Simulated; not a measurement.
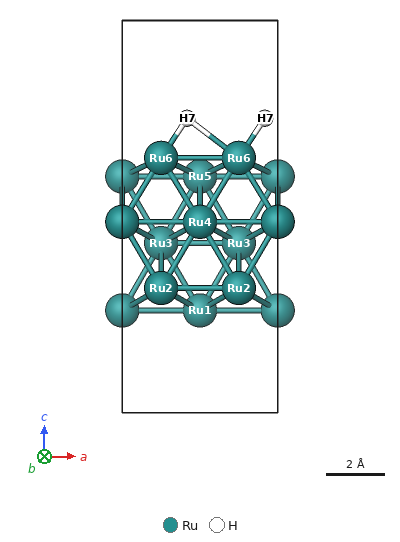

*The input geometry (ball-and-stick view of the 2 × 1 repeat of the cell, with the vacuum cut short, along the b axis; atoms are numbered from 1 in the order of the input). An atom can appear more than once, as a periodic image.*

Near neighbours in the periodic cell (some may lie outside the picture): Ru has 8 Ru at 2.66 to 2.72 Å; Ru has 10 Ru at 2.62 to 2.72 Å; Ru has 12 Ru at 2.62 to 2.72 Å; Ru has 2 H at 1.66 to 2.28 Å and 8 Ru at 2.62 to 2.72 Å; H has 2 Ru at 1.66 to 2.28 Å.

**Geometry relaxation, with input and output: Ru6H (part 1 of 2)**

System: Ru6H (slab, 7 atoms in the cell).
Method: DFT PBE, scalar-relativistic, plane waves, PAW, PAW set soft_1, no spin polarisation.

The structure derives from an entry of the Crystallography Open Database. The input holds or restrains some coordinates. Forces given for the steps count only the free coordinates. Figures and captions count atoms from 1; the log counts them from 0 in places.

The program's output
```
Engine: dft, x86_64-unknown-linux-gnu
Pseudopotentials: kind: paw
Pseudopotential: Ru, paw, valence charge 16, recommended cutoff 420 eV (normal), [file]
Pseudopotential: H, paw, valence charge 1, recommended cutoff 420 eV (normal), [file]
Functional definition: PBE
  parameter kappa = 0.804
  parameter beta = 0.06672455060314922
  exchange = pbe_x(kappa = kappa, mu = beta*pi^2/3)
  correlation = pbe_c(beta = beta)
Crystal: 7 atoms, lattice volume = 243.518 Å³
Basis set: ecut = 420 eV, 4775 PW (Γ), exchange–correlation on 40×60×288 points (8 copies of the dense FFT grid, shifted against one another)
Bands: 59, of which v1, the nominal top of the filled ones, is band 49 counted from 1 (48 counted from 0)
Symmetry: 2 space group operations
Space group: Pm (ITA 6), of the structure as read, at distance tolerance 6.2e-5 Å
k-points: 24 of 60 (time reversal used)
Non-local potential: Ru, projectors of the file, l = 0: 3, l = 1: 2, l = 2: 2, l = 3: 1
Non-local potential: H, projectors of the file, l = 0: 2, l = 1: 1
PAW form: soft (Blöchl's): semilocal exchange-correlation on the pseudo side does not see the compensation charge
PAW one-centre angular grid: Ru, 590 points (default); XC on 64 Gauss nodes
PAW one-centre angular grid: H, 110 points (default); XC on 64 Gauss nodes
Initial density: superposition of atomic densities (neutral atoms: chi_scale 0, normalization atom)
Initial wavefunctions: pseudopotential atomic-orbital guess
Functional: x = pbe(κ = 0.804, μ = 0.2195149727645171), c = pbe(β = 0.06672455060314922)
SCF iter   1: F=—  HF=-35288.231843 eV  |F-HF|=—  |Δ(HF+E_count)|=         —  Δρ=7.09e-2  dr2=2.12e1  ethr=3.10e-3  p=-0.000 e·Å  D=-3.38e-7 V/Å  ΔV_dip=0.00 eV  dr2_dipole=4.07e0  V_vac-E_F(+/−)=5.92/5.92 eV  ⟨swp⟩=9.0  Hψ=6253  notcnv=0
efield: sawtooth ramp at fractional position 0.8333 (placed from the atoms, in the widest stretch of the axis that holds none; the zero of the levels goes with the place), width 0.0400; the density the first Hamiltonian is built on has a dipole p = -0.000 e·Å; the dipole correction subtracts the counter field D = -3.38e-7 V/Å, which shifts the + side's vacuum level by +0.00 eV against the − side's; the planar-averaged density in the ramp window peaks in size at 2.4e-6 e/Å³
preconditioner: auto → LDOS  [metal: Δε(μ)=0.036 eV  Ē_g=4.995 eV  σ=0.100 eV  W_gap=0.20  n_scr=46 (ndim 8)  ℏωp=16.7 eV  f_vac=0.566  D(μ)=6.66/eV (n_scr^D=36)  β→1.0]
SCF iter   2: F=—  HF=-35288.613738 eV  |F-HF|=—  |Δ(HF+E_count)|=   3.82e-1  Δρ=7.15e-2  dr2=2.27e1  ethr=3.10e-3  p=-0.118 e·Å  D=-8.80e-2 V/Å  ΔV_dip=1.83 eV  dr2_dipole=4.10e0  V_vac-E_F(+/−)=6.21/4.38 eV  ⟨swp⟩=3.9  Hψ=3894  notcnv=0  defer=51
SCF iter   3: F=—  HF=-35284.258456 eV  |F-HF|=—  |Δ(HF+E_count)|=    4.36e0  Δρ=6.03e-3  dr2=2.84e-1  ethr=3.10e-3  p=-0.048 e·Å  D=-3.55e-2 V/Å  ΔV_dip=0.74 eV  dr2_dipole=1.04e-1  V_vac-E_F(+/−)=5.78/5.04 eV  ⟨swp⟩=3.1  Hψ=3571  notcnv=0  defer=52
SCF iter   4: F=—  HF=-35284.246102 eV  |F-HF|=—  |Δ(HF+E_count)|=   1.24e-2  Δρ=2.67e-3  dr2=2.09e-2  ethr=2.93e-4  p=-0.056 e·Å  D=-4.17e-2 V/Å  ΔV_dip=0.87 eV  dr2_dipole=1.34e-4  V_vac-E_F(+/−)=5.69/4.82 eV  ⟨swp⟩=2.0  Hψ=2277  notcnv=0  defer=52
SCF iter   5: F=—  HF=-35284.243479 eV  |F-HF|=—  |Δ(HF+E_count)|=   2.62e-3  Δρ=7.82e-4  dr2=4.34e-3  ethr=2.15e-5  p=-0.056 e·Å  D=-4.17e-2 V/Å  ΔV_dip=0.87 eV  dr2_dipole=5.13e-4  V_vac-E_F(+/−)=5.66/4.79 eV  ⟨swp⟩=3.0  Hψ=2727  notcnv=0  defer=52
SCF iter   6: F=—  HF=-35284.243623 eV  |F-HF|=—  |Δ(HF+E_count)|=   1.44e-4  Δρ=4.32e-4  dr2=5.64e-4  ethr=4.47e-6  p=-0.057 e·Å  D=-4.22e-2 V/Å  ΔV_dip=0.88 eV  dr2_dipole=5.95e-5  V_vac-E_F(+/−)=5.66/4.78 eV  ⟨swp⟩=2.0  Hψ=1957  notcnv=0  defer=52
SCF iter   7: F=—  HF=-35284.243859 eV  |F-HF|=—  |Δ(HF+E_count)|=   2.36e-4  Δρ=8.10e-5  dr2=5.88e-5  ethr=5.81e-7  p=-0.057 e·Å  D=-4.26e-2 V/Å  ΔV_dip=0.89 eV  dr2_dipole=2.59e-5  V_vac-E_F(+/−)=5.64/4.76 eV  ⟨swp⟩=2.3  Hψ=2114  notcnv=0  defer=52
SCF iter   8: F=-35284.243862 eV  HF=-35284.243871 eV  |F-HF|=8.38e-6  |Δ(HF+E_count)|=   1.15e-5  Δρ=3.36e-5  dr2=9.83e-6  ethr=1.61e-8  p=-0.058 e·Å  D=-4.29e-2 V/Å  ΔV_dip=0.89 eV  dr2_dipole=4.60e-6  V_vac-E_F(+/−)=5.64/4.75 eV  ⟨swp⟩=22.5  Hψ=14598  notcnv=0
SCF 1 converged in 8 iterations: F = -35284.243862 eV  dr2 = 9.83e-6
  Residual-converged pass: ⟨swp⟩=1.0  Hψ=1513  notcnv=0  max |occ|·‖R‖ = 7.0e-9 eV (tolerance 1.0e-8 eV)  dr2=9.83e-6  dr2_onsite=6.39e-8  max |Δocc| = 1.4e-10
  greatest PAW one-centre occupation: 1.000 electrons in one spin orbital (limit 2), on the Ru atom at site 5 (counted from 0), in its partial waves of l = 0
relax step   1: F+E_penalty+E_count = -35284.24386225 eV  Δ(F+E_penalty+E_count) = +0.000e0 eV  max|allowed force component| = 1.034e-2 eV/Å  Δτ_max = 0.0000 Å  (8 SCF iters, dr2 threshold 1.56e-5 eV, accepted)
Initial density: handed on by an earlier stage of this run
Initial wavefunctions: those handed on with the density
iter 1 solved again at ethr=1.01e-8 eV; its pass at ethr=3.10e-3 eV (dr2=9.84e-6 eV) is discarded
SCF iter   1: F=—  HF=-35284.243924 eV  |F-HF|=—  |Δ(HF+E_count)|=         —  Δρ=3.36e-5  dr2=9.85e-6  ethr=1.01e-8  p=-0.058 e·Å  D=-4.29e-2 V/Å  ΔV_dip=0.89 eV  dr2_dipole=4.61e-6  V_vac-E_F(+/−)=5.64/4.75 eV  ⟨swp⟩=1.0  Hψ=3456  notcnv=0
efield: sawtooth ramp at fractional position 0.8333 (handed on by an earlier solve), width 0.0400; the density the first Hamiltonian is built on has a dipole p = -0.058 e·Å; the dipole correction subtracts the counter field D = -4.29e-2 V/Å, which shifts the + side's vacuum level by +0.89 eV against the − side's; the planar-averaged density in the ramp window peaks in size at 3.1e-6 e/Å³
preconditioner: auto → LDOS  [metal: Δε(μ)=0.028 eV  Ē_g=4.596 eV  σ=0.100 eV  W_gap=0.16  n_scr=46 (ndim 8)  ℏωp=16.7 eV  f_vac=0.577  D(μ)=7.89/eV (n_scr^D=52)  β→1.0]
SCF iter   2: F=—  HF=-35284.243874 eV  |F-HF|=—  |Δ(HF+E_count)|=   4.95e-5  Δρ=2.83e-5  dr2=4.74e-6  ethr=1.01e-8  p=-0.058 e·Å  D=-4.31e-2 V/Å  ΔV_dip=0.90 eV  dr2_dipole=5.60e-7  V_vac-E_F(+/−)=5.64/4.75 eV  ⟨swp⟩=2.0  Hψ=1957  notcnv=0
SCF iter   3: F=—  HF=-35284.243874 eV  |F-HF|=—  |Δ(HF+E_count)|=   2.85e-7  Δρ=1.07e-5  dr2=7.01e-7  ethr=4.88e-9  p=-0.058 e·Å  D=-4.31e-2 V/Å  ΔV_dip=0.90 eV  dr2_dipole=1.01e-7  V_vac-E_F(+/−)=5.64/4.75 eV  ⟨swp⟩=2.0  Hψ=2020  notcnv=0
SCF iter   4: F=-35284.243874 eV  HF=-35284.243874 eV  |F-HF|=2.55e-9  |Δ(HF+E_count)|=   5.09e-8  Δρ=2.82e-6  dr2=4.19e-8  ethr=1.03e-10  p=-0.058 e·Å  D=-4.32e-2 V/Å  ΔV_dip=0.90 eV  dr2_dipole=1.59e-8  V_vac-E_F(+/−)=5.64/4.75 eV  ⟨swp⟩=11.2  Hψ=12543  notcnv=0
SCF 2 converged in 4 iterations: F = -35284.243874 eV  dr2 = 4.19e-8
relax step   2: F+E_penalty+E_count = -35284.24387424 eV  Δ(F+E_penalty+E_count) = -1.199e-5 eV  max|allowed force component| = 1.034e-2 eV/Å  Δτ_max = 0.0000 Å  (4 SCF iters, accepted)
```

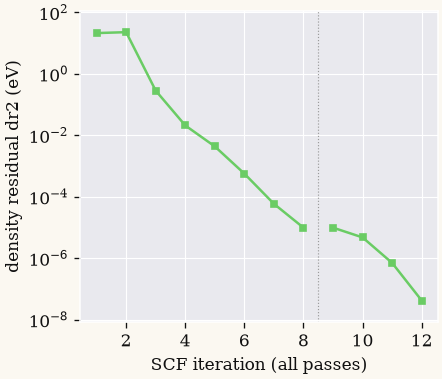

*Convergence of the self-consistent field: density residual dr2 against the SCF iteration. The dotted lines part the SCF passes of the relaxation: geometry steps, rejected trials and re-solves on a re-selected basis.*

The passes take 8 and 4 iterations.

```
WARN: The input density's exchange-correlation potential varies sharply where the density is thin. Do not read a vacuum level from v_tot or v_xc, or from such a field of the output density. On a cell that repeats whose density bears no net charge and no dipole along the vacuum's axis use v_es (v_loc + v_h of the components); under efield.dipole_correction with no amplitude use v_es + v_field, which holds any external_charges[].barrier, or the levels of the report's work_function block, which leave it out; under a non-zero efield.amplitude the vacuum is tilted and has no level; on a cell that repeats and bears such a dipole with no correction it is tilted too, and efield.dipole_correction with no amplitude gives each side of its ramp a level where efield: is served; in a cell that repeats whose density bears a net charge (total_charge, or a fill off its count) it is curved and has none; of a slab under crystal.periodic whose density bears no net charge use v_es, which has a level on each side, short of where the two are joined; of another it falls or rises all the way out and has none; of a slab beside external_charges read slab_vacuum_level instead, which it has where they leave it neutral. The grid or the basis barely resolves most such structure, and the values can differ between equally converged runs; as a rule a tighter scf.convergence.dr2_threshold does not remove it. Where the density itself ripples (under the LDA too) a higher basis.ecutwfc lessens it. The files hold the spikes' plane waves up to the density's cutoff. Files: v_tot and the like, and their columns of v_z.tsv (output.write_potential); v_xc and the like, and their columns of v_comp_z.tsv (output.write_potential_components); where files of the output density stand in their place, no point of their own thin density is over the threshold below, and this is of outcome.potential() and, of a run that writes arrays (npy), the arrays of these names. Measured: with its Gaussian average of σ = 0.25 Å subtracted twice, the exchange-correlation potential is over 0.1 eV at 12 of the grid points where the equally averaged density (valence and model cores) is under 1e-3 e/Å³, and 0.115 eV at the most among them, at an averaged density of 8.5e-8 e/Å³. See output.write_potential in the manual, Limitations
SCF converged after 4 iterations
Free energy (F): -35284.243874 eV
Harris-Foulkes:  -35284.243874 eV  (|F-HF|=2.55e-9)
Internal energy: -35284.204399 eV  (E = F + TS)
E sigma→0 (E₀):  -35284.224137 eV
Entropy (-TS):   -0.039475 eV (-5.639 meV/atom)
Fermi energy:    4.449494 eV
Dipole field:    D = -0.043320 V/Å  (p = -0.058298 e·Å, saw-weighted, corrected)
Work function:   Φ+ = 5.6460 eV   Φ− = 4.7433 eV
Levels:          The Fermi level and band energies are counted from a zero that moves with the ramp; work functions are not
--- Per-component energies (eV) ---
  E_band       = -2128.740939
  E_kinetic    = 2764.390167
  E_local      = -121376.516153  (includes V_loc(G=0)·N_el)
  E_nonlocal   = 2482.451516
  E_hartree    = 58507.672166
  E_xc         = -1022.547312
  E_vxc        = -1292.642714  (∫ρ·V_xc dr)
  E_paw        = -21011.112184  (= ΣΔE_a)
  E_vpaw       = -1719.206224  (= ΣTr[D̂ρ^β])
  E_aug_tail   = 0.002875  (compensation charges beyond the density's cutoff)
  E_efield     = 0.001263  (sawtooth field / dipole correction)
  E_vefield    = -2.559181  (∫n·V_field dr)
  E_ewald      = 44371.453263
  E_smearing   = -0.039475  (= −TS)
  E_closure    = 0.000000  (closes the sum)
  Σ components = -35284.243874   (vs F -35284.243874, Δ=0.00e0)
--- Forces (eV/Å), atoms counted from 1 ---
  atom   1  Ru     0.02271385     0.00000000     1.04684247
  atom   2  Ru    -0.05295286     0.00000000    -0.65734155
  atom   3  Ru    -0.01294808     0.00000000    -0.06973573
  atom   4  Ru    -0.46534925     0.00000000    -0.94881975
  atom   5  Ru     0.15260381     0.00000000    -0.22553603
  atom   6  Ru    -0.37819132     0.00000000     0.86492501
  atom   7  H      0.73411098     0.00000000    -0.01033509
  max |Σ_I F_I| component: 1.29e-5 eV/Å
--- Band table (eV; the first three rows and the last of 24) ---
  k-point 0: bands = ["-68.7055", "-68.5551", "-68.4319", "-68.4153", "-68.2123", "-68.0934", "-39.1076", "-38.8598", "-38.7869", "-38.7104", "-38.6307", "-38.5019", "-38.3419", "-38.2589", "-38.2415", "-38.2071", "-38.1968", "-38.1640", "-38.0777", "-38.0198", "-37.9338", "-37.8845", "-37.8787", "-37.7853", "-2.8966", "-1.6997", "-1.4677", "-0.9773", "-0.9147", "-0.5833", "-0.4729", "0.5873", "1.1843", "1.5522", "1.6766", "1.7621", "2.2304", "2.2782", "2.3710", "2.4312", "2.7125", "2.7813", "2.8499", "2.9476", "3.0207", "3.0920", "3.2399", "3.6348", "3.8868", "3.9990", "4.0624", "4.4292", "5.5483", "5.6184", "5.9026", "5.9808", "6.3192", "6.4837", "7.0813"]
```

The PBE relaxation behind this (7 atoms in its input) needed 8.1 s (wall time) on 4 threads of Intel Xeon 6975P-C (Granite Rapids), with a peak memory of 0.83 GiB. The command was `dft run input.yaml --threads 4 --pin off --max-ram 12288MiB --backend cpu --events-out ev --progress --plain --runs-dir out`. The host was shared with other jobs. The program was a development build.
